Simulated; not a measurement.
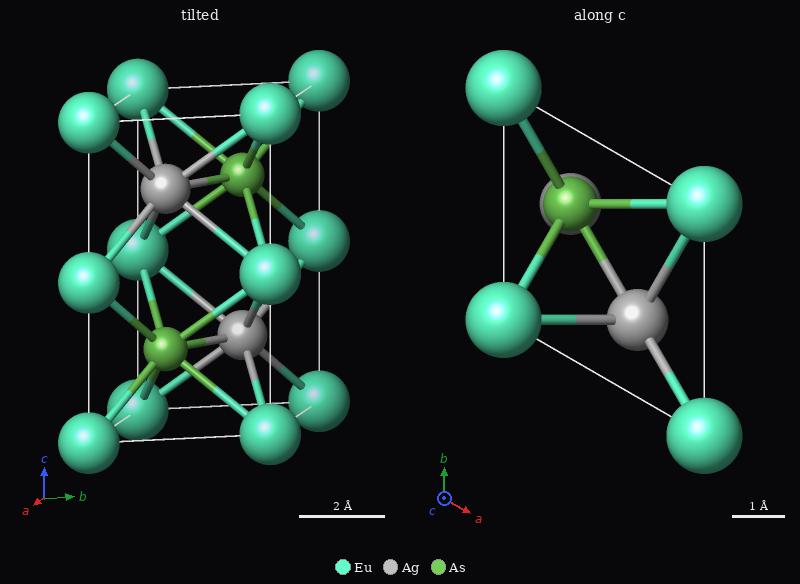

The figure gives a ball-and-stick picture of the atoms, viewed slightly off an axis and along the c axis. Lines trace the edges of the conventional unit cell. Cell: a = 4.466 Å, b = 4.466 Å, c = 7.761 Å, α = 90.00°, β = 90.00°, γ = 120.00°.

- This is EuAgAs.
- Space group: P6_3/mmc (No. 194). Lattice: primitive hexagonal.
- This arrangement goes by the name ZrBeSi type.
- The cell has 6 atoms, namely 2 Eu, 2 Ag, 2 As.
- Each Eu has six Ag and six As (about 3.2 Å to Ag, 3.2 Å to As). The Ag atoms are each bonded to six Eu and three As (about 3.2 Å to Eu, 2.6 Å to As). Each As atom has six Eu and three Ag (about 3.2 Å to Eu, 2.6 Å to Ag) around it.
- The bonds build a three-dimensional framework.

The cell started as a structure as deposited in the Crystallography Open Database. Earlier steps of the study, as a rule a relaxation of our own, may have changed the cell and positions, so they can lie some per cent off the listed ones. A calculation with the program used it as input.

The PBEsol single point behind this (18 atoms in its input) needed 20 s of wall time on 8 threads of Arm Neoverse V2, with a peak memory of 2.9 GiB. The host was shared with other jobs. The program was a development build.
